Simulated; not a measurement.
**A point defect in SnO: densities and their changes**

Supercell: a = 10.79 Å, b = 10.79 Å, c = 13.18 Å, α = 108.46°, β = 108.46°, γ = 103.05°.

Level of theory: DFT PBE, scalar-relativistic, plane waves, PAW.

Core electrons are frozen (PAW), so the maps are meaningful between the atoms, not at the nuclei.

### 1. The defect

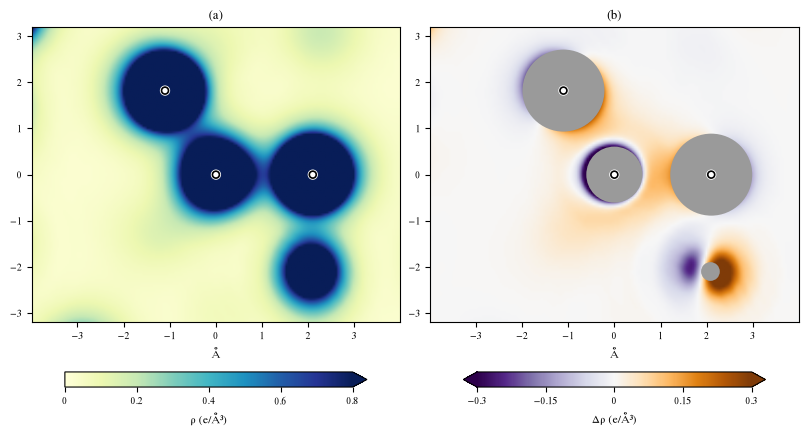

A point defect in SnO, in a 64-site supercell (relaxed): (a) valence pseudo-density and (b) its difference from the perfect crystal, on a plane through the defect site (centre) and two of its neighbours; periodic copies of the defect may show near the edges. Circles mark nuclei; grey discs cover the cores in (b).

Host space group Pmn2_1; k mesh 1×1×1 (Γ alone, too coarse to place levels well against the band edges), Gaussian smearing of 0.05 eV; spin-polarised. The host cell comes from a database of computed structures, not from a measurement. The defect started at one place with small seeded moments; other sites and spin states weren't tried.

Question: Which defect is it: N on an oxygen site, an oxygen vacancy or interstitial H?

Answer: N on an oxygen site: the site holds an atom whose density differs from that of its host twins. Counted by group (filled d shells left out), the cell holds 1 valence electron fewer than the perfect one.

### 2. Spin

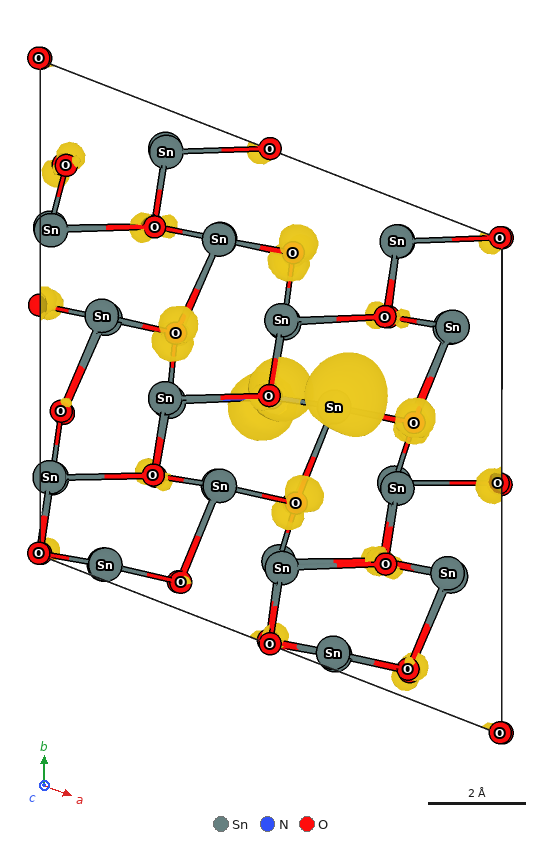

N on an oxygen site in SnO (64-site supercell, relaxed). Spin density (up less down): yellow surfaces at +0.015, none at −0.015 e/Å³, in the supercell (defect at the centre) seen along the c axis.

Question: What does the spin density show?

Answer: The supercell carries 0.9 μB, not a whole number, so levels are partly filled under the smearing.
- The unpaired spin is partly localised: about 45 % of it stands above the even share that like atoms far from the site hold, and about 35 % lies on the four atoms within 2.2 Å of the site, out of 64. The largest shares are on the N atom at the site (15 %) and one Sn atom 2.1 Å from the site (10 %).
- Shares are sums over atomic cells sized by the Bader volumes, so neighbours' cells catch the tails of the central atom's orbitals, and their own moments can be near zero or opposite.

### 3. States near the Fermi level

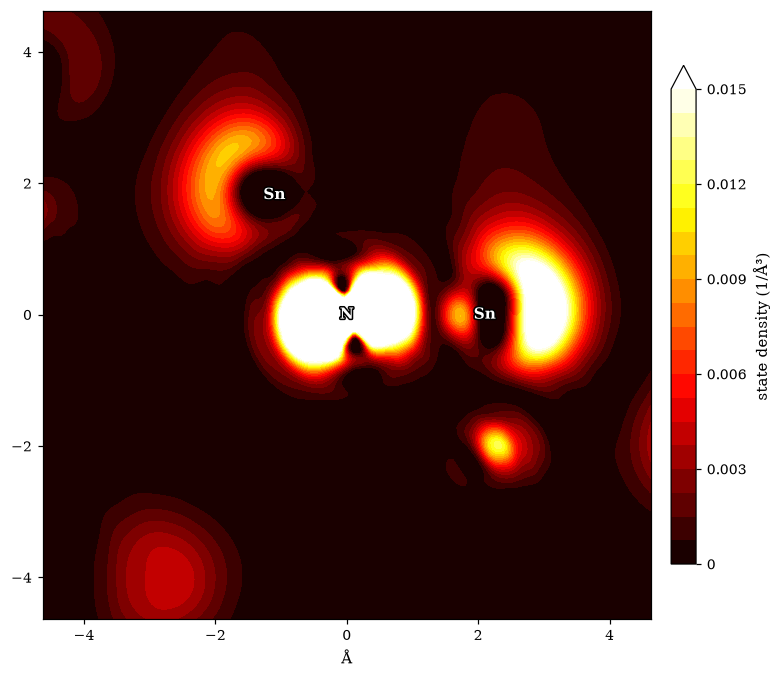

N on an oxygen site in SnO (64-site supercell, relaxed). Density of the Kohn–Sham states between −0.08 and +0.08 eV from the Fermi level, scaled to one electron: a map on a plane through the defect site (centre) and two of its neighbours; periodic copies of the defect may show near the edges.

Question: Describe this state.

Answer: The summed density of these states is partly localised: about 35 % of it stands above the even share that like atoms far from the site hold, and about 25 % lies on the four atoms within 2.2 Å of the site, out of 64. The largest shares are on the N atom at the site (10 %) and one Sn atom 2.1 Å from the site (10 %).
Shares are sums over atomic cells sized by the Bader volumes.
Projected on a minimal set of atomic orbitals, a measure other than the cells, its character is O 2p (35 %), Sn 5s (30 %) and Sn 5p (25 %).
The window holds 2 spin-orbitals, partly filled.
The perfect supercell's gap on this k mesh is 1.9 eV (semilocal functionals narrow gaps, and a coarse mesh can miss the band edges).

### 4. Changing the charge

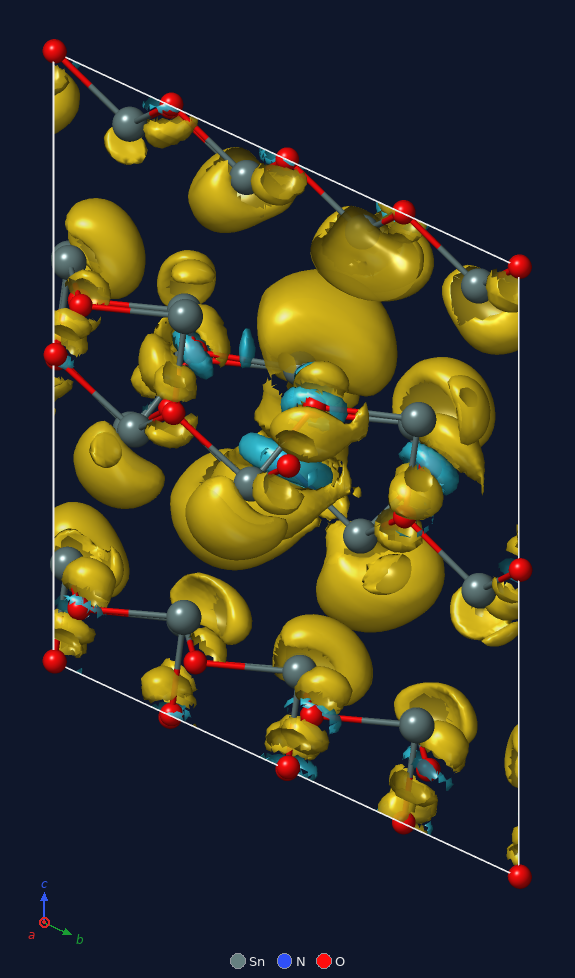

N on an oxygen site in SnO (64-site supercell, charge −1 at the neutral defect's positions). Change of density from the neutral defect, for each electron added, positive where density is gained: yellow surfaces at +0.002 and cyan ones at −0.002 1/Å³, in the supercell (defect at the centre) seen along the a axis (the regions close to the nuclei are left out). Cores are masked to 0.9 Å (Sn), 0.6 Å (N) and 0.6 Å (O).

Host space group Pmn2_1; k mesh 1×1×1 (Γ alone, too coarse to place levels well against the band edges), Gaussian smearing of 0.05 eV; spin-polarised; the charge is compensated by a uniform background, with no correction for the cell's size. The host cell comes from a database of computed structures, not from a measurement. The defect started at one place with small seeded moments; other sites and spin states weren't tried.

Question: Where does the charge come from or go?

Answer: The map is the change of the whole density, so it holds the host's screening as well as the carrier: about 15 % of it stands above the even share that like atoms far from the site hold, and about 20 % lies on the four atoms within 2.2 Å of the site, out of 64. The largest shares are on one Sn atom 2.1 Å from the site (under 10 %).
Shares are sums over atomic cells sized by the Bader volumes.
The moment goes from 0.9 to 0.0 μB; a value that isn't whole means levels partly filled under the smearing.
The moment changes by about one μB, so the electron added is of one spin; this alone doesn't say whether it belongs to the defect or to a host band.

Cost: 5 timed runs behind this (inputs of 64 atoms) took 10 s to 3.3 min of wall time each (median 2.7 min), on 8 threads of Arm Neoverse N1. Launch command: `dft run input.yaml --threads 8 --pin off --max-ram 16384MiB --backend cpu --events-out ev --progress --plain --runs-dir out`. The machines were shared with other jobs. The program was a development build.
